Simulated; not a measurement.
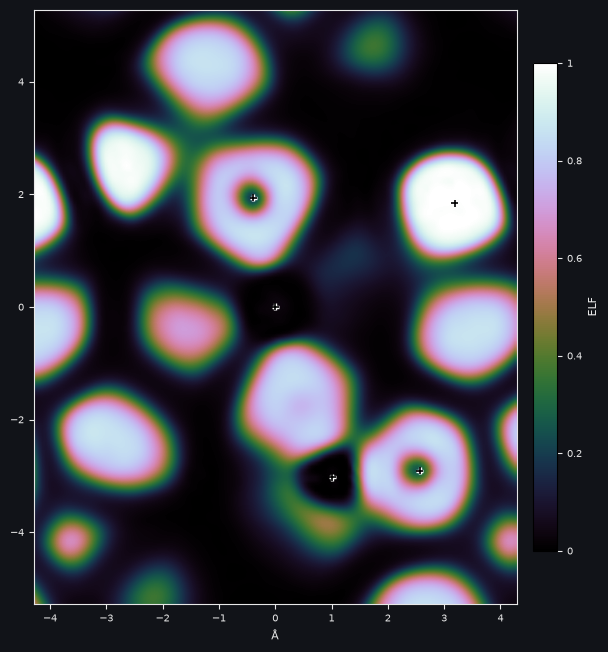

The electron localisation function on a plane through atoms (crosses mark nuclei in the plane).

The calculation used DFT, PBE, plane-wave PAW, default files, scalar-relativistic.

Candidates:
A. Al₂P₃H₃O₉, a = 7.88 Å, b = 7.88 Å, c = 7.12 Å, α = 90.00°, β = 90.00°, γ = 120.00°. Space group P6₃/m.
B. WO₃, a = 7.57 Å, b = 7.34 Å, c = 7.75 Å, α = 90.00°, β = 90.00°, γ = 90.00°. Space group Pbcm; computed pressure about 11 GPa in this cell.
C. Ca₂MgWO₆, a = 5.37 Å, b = 5.49 Å, c = 9.33 Å, α = 90.00°, β = 125.03°, γ = 90.00°. Space group P2₁/c; not relaxed (largest force 0.5 eV/Å); computed pressure about 10 GPa in this cell.

**Which candidate gave the map?**

Candidate A: Al₂P₃H₃O₉ on the (101) plane of the conventional cell, which holds Al, H, P and O. P–O (1.56 Å): the ELF peaks at about 0.85 between the atoms; a shared but strongly polarised pair.

Time and hardware: 3 timed runs behind this (inputs of 20 to 34 atoms) needed 74 s to 1.9 min of wall time each, on 1 to 4 threads of various AMD EPYC and Intel Xeon processors. The hosts were shared with other jobs. The program was a development build.
